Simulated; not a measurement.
A periodic structure is given below.

```xyz
8
Lattice="0.0000 0.0000 -2.6106 -2.3824 -2.3824 -1.3053 -13.7723 13.7723 0.0000" Properties=species:S:1:pos:R:3 pbc="T T T"
Si   -3.9081    1.5257   -1.9579
Si  -11.0554    8.6730   -3.2632
Si   -8.6730    6.2905   -1.9579
Si   -6.2905    3.9081   -3.2632
Si   -3.9081    3.9081   -2.6106
Si  -11.0554   11.0554   -1.3053
Si   -8.6730    8.6730   -2.6106
Si   -6.2905    6.2905   -1.3053
```

> Say what kind of structure these coordinates give.

The element is silicon. The cell holds eight atoms. Counting contacts within bonding distance, the coordination numbers are Si 2 to 4 (mean 3.5).

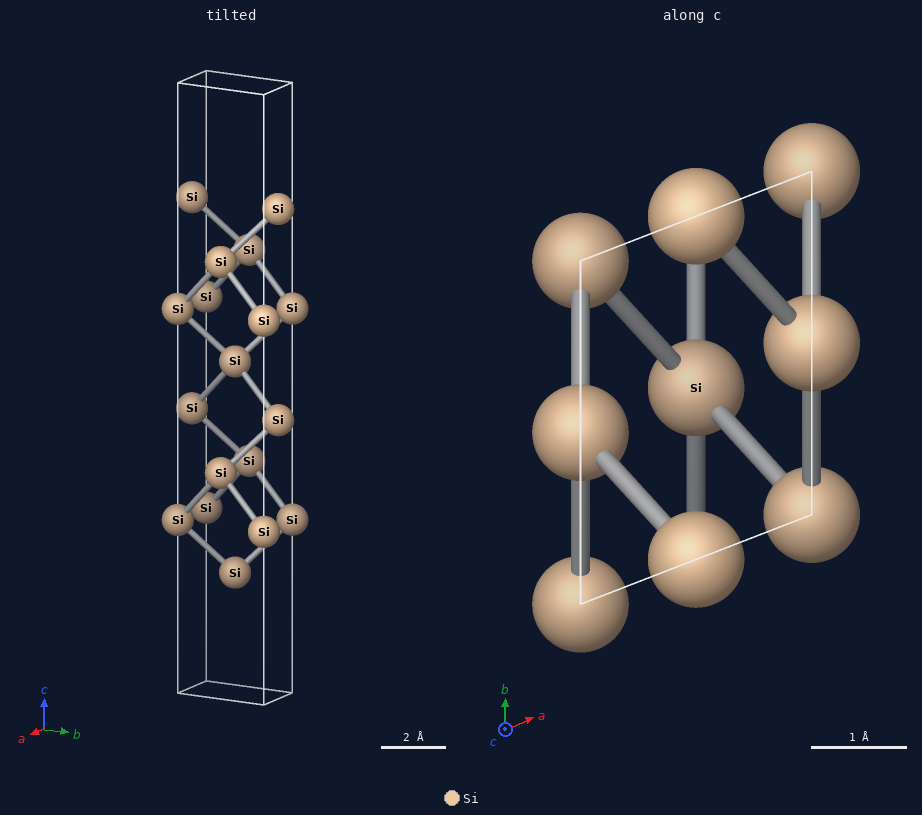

Ball-and-stick model, viewed slightly off an axis and along the c axis. The simulation cell is drawn as a box. Colours: silicon light orange.

The model was built from a structure listed in the Materials Project. The crystal was then opened or pressed together across a cut. It was run through an electronic-structure code as a DFT input.

Timing: the LDA single point behind this (8 atoms in its input) took 3.3 min (wall time) on 2 threads of Intel Xeon at 2.5 GHz (Skylake/Cascade Lake), with a peak memory of 1.8 GiB. The host was shared with other jobs. The program was a development build.
